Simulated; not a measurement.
AlRu

Input

```
crystal:
  lattice:
    - [2.9916, 0.0, 0.0]
    - [0.0, 2.9916, 0.0]
    - [0.0, 0.0, 2.9916]
  atoms:
    - { symbol: Al, position: [-0.0626754914, 0.0, 0.0] }
    - { symbol: Ru, position: [0.5, 0.5, 0.5] }
basis:
  ecutwfc: 420
kpoints:
  mp_grid: { grid: [16, 16, 16] }
hamiltonian:
  xc: pbe
scf:
  occupations: { method: gaussian, width: 0.15 }
output:
  forces: true
  stress: true
  eigenvalues: true
  write_density: true
  write_potential: true
  elf: true
  volumetric_format: npy
```

Run with:

```sh
dft run input.yaml --threads 1 --pin off --max-ram 2560MiB --backend cpu --events-out ev --progress --plain --runs-dir out
```

Below, planes, directions and counts refer to the conventional cell (a = 2.99 Å, b = 2.99 Å, c = 2.99 Å, α = 90.00°, β = 90.00°, γ = 90.00°).

Space group P4mm; changed on purpose from its base cell (all Al atoms moved +0.188 Å, as atom 1 towards its neighbour atom 1 (Al) at 2.992 A); not relaxed (largest force 1.4 eV/Å); computed pressure about 5 GPa in this cell; computed without spin polarisation.

The calculation used an electronic-structure code, DFT PBE, scalar-relativistic, plane waves, PAW.

### What will maps of the valence pseudo-density and electron localisation function show?

Al–Ru (2.49 Å): ρ at the midpoint is about 0.43 e/Å³; the ELF is about 0.40 at the midpoint.
Al–Ru (2.70 Å): ρ at the midpoint is about 0.3 e/Å³; the ELF is about 0.35 at the midpoint; no shared electron pair shows on this line.

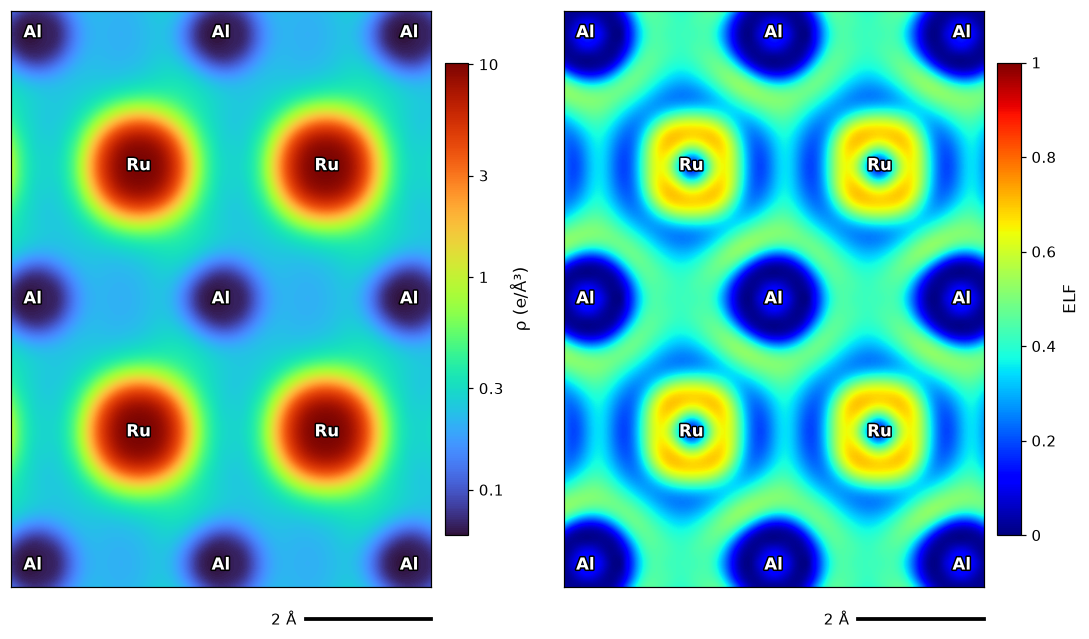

Computed valence pseudo-density and electron localisation function on the (11̄0) plane of the conventional cell, in this order. 

Core electrons are frozen (PAW), and the valence fields are smoothed inside the atomic spheres.

Cost: the PBE single point behind this (2 atoms in its input) needed 7.4 s (wall time) on one thread of Intel Xeon 6975P-C (Granite Rapids), with a peak memory of 0.46 GiB. The host was shared, and the program was a development build.
